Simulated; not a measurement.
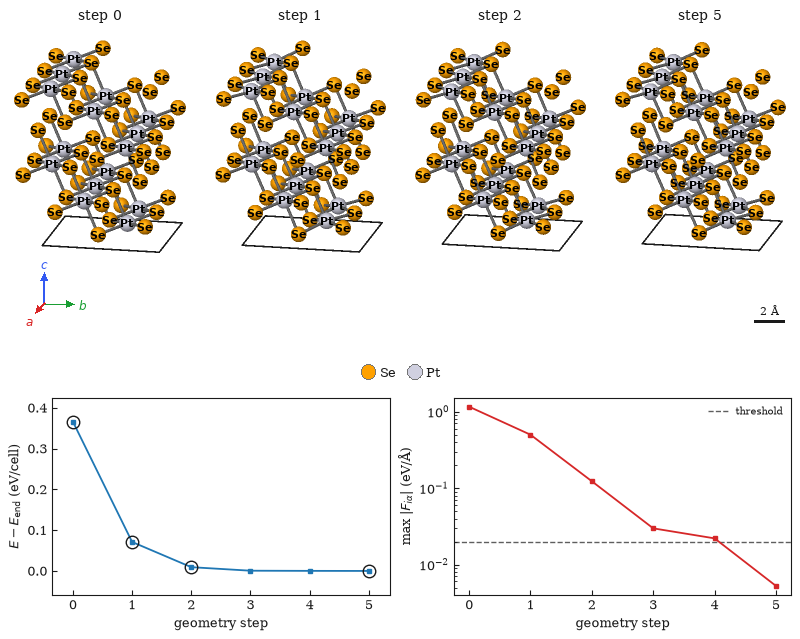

Frames of a relaxation of a slab of composition PtSe₂ (cut from the P-3m1 phase), marked on the history of the run. The picture is a ball-and-stick view of the 2 × 1 repeat of the cell, outlined in the plane, without the vacuum, seen slightly off an axis.

Case: (0 1 2) slab, atoms relaxed. The slab is the (0 1 2) face of PtSe2.

Theory: DFT PBEsol, scalar-relativistic, plane waves, PAW.

Input
```yaml
crystal:
  lattice:
    - [3.7607248978, 0.0, 0.0]
    - [0.0, 8.1290185477, 0.0]
    - [0.0, 0.0, 25.4750997367]
  atoms:
    - { symbol: Se, position: [0.0, 0.4786462973, 0.294405128] }
    - { symbol: Pt, position: [0.5, 0.6789607288, 0.3087857826] }
    - { symbol: Se, position: [0.0, 0.8792751604, 0.3231664371] }
    - { symbol: Se, position: [0.5, 0.1576070261, 0.370890815] }
    - { symbol: Pt, position: [0.0, 0.3579214576, 0.3852714695] }
    - { symbol: Se, position: [0.5, 0.5582358892, 0.399652124] }
    - { symbol: Se, position: [0.0, 0.8365677549, 0.447376502] }
    - { symbol: Pt, position: [0.5, 0.0368821864, 0.4617571565] }
    - { symbol: Se, position: [0.0, 0.237196618, 0.476137811] }
    - { symbol: Se, position: [0.5, 0.5155284837, 0.523862189] }
    - { symbol: Pt, position: [0.0, 0.7158429152, 0.5382428435] }
    - { symbol: Se, position: [0.5, 0.9161573468, 0.552623498] }
    - { symbol: Se, position: [0.0, 0.1944892125, 0.600347876] }
    - { symbol: Pt, position: [0.5, 0.394803644, 0.6147285305] }
    - { symbol: Se, position: [0.0, 0.5951180756, 0.629109185] }
    - { symbol: Se, position: [0.5, 0.8734499413, 0.6768335629] }
    - { symbol: Pt, position: [0.0, 0.0737643729, 0.6912142174] }
    - { symbol: Se, position: [0.5, 0.2740788044, 0.705594872] }
basis:
  ecutwfc: 420
kpoints:
  mp_grid: { grid: [9, 5, 1] }
hamiltonian:
  xc: pbesol
scf:
  occupations: { method: gaussian, width: 0.1 }
output:
  forces: true
  eigenvalues: true
  write_density: true
  write_potential: true
  elf: true
  volumetric_format: npy
relax:
  adjacent_minimum: "off"
  f_tol: 0.02
  max_steps: 60
efield:
  axis: 3
  dipole_correction: true
  ramp_width: 0.04
```

Command:
```bash
dft run input.yaml --threads 4 --pin off --max-ram 10240MiB --backend cpu --events-out ev --progress --plain --runs-dir out
```

> What happens along the run?

The largest moves relative to the layer's centre, 0.22 Å, are those of Pt2 and Pt17. Pt2 goes along the normal (+c). Largest moves by element: Pt 0.22 Å, Se 0.17 Å. The lattice vectors keep their values. Among the contacts that change: Pt2–Se3 2.514 → 2.440 Å, Pt2–Se6 2.514 → 2.490 Å, Pt11–Se15 2.514 → 2.532 Å, Pt11–Se12 2.514 → 2.499 Å. Among the angles between lasting bonds that change: Se16–Pt17–Se18 180.0° → 172.2°, Se13–Pt17–Se16 96.8° → 102.6°, Se16–Pt17–Se16 96.8° → 100.8°. Over 5 geometry steps the energy falls by 0.366 eV per cell of the calculation. The largest force component goes from 1.2 to 0.0053 eV/Å. From step 0 to 1: Pt atoms move most (0.19 Å), energy −0.295 eV per cell of the calculation. From step 1 to 2: Se atoms move most (0.08 Å), energy −61.8 meV per cell of the calculation. From step 2 to 5: Se atoms move most (0.06 Å), energy −9.2 meV per cell of the calculation.

```tsv
step	E − E(0), meV/atom	largest force component, eV/Å
0	0.00	1.1607
1	-16.39	0.4992
2	-19.82	0.1229
3	-20.30	0.0297
4	-20.33	0.0220
5	-20.34	0.0053
```

Time and hardware: the PBEsol relaxation behind this (18 atoms in its input) needed 13 min of wall time on 4 threads of Intel Xeon at 2.5 GHz (Skylake/Cascade Lake), with a peak memory of 3.5 GiB. The host was shared with other jobs. The program was a development build.
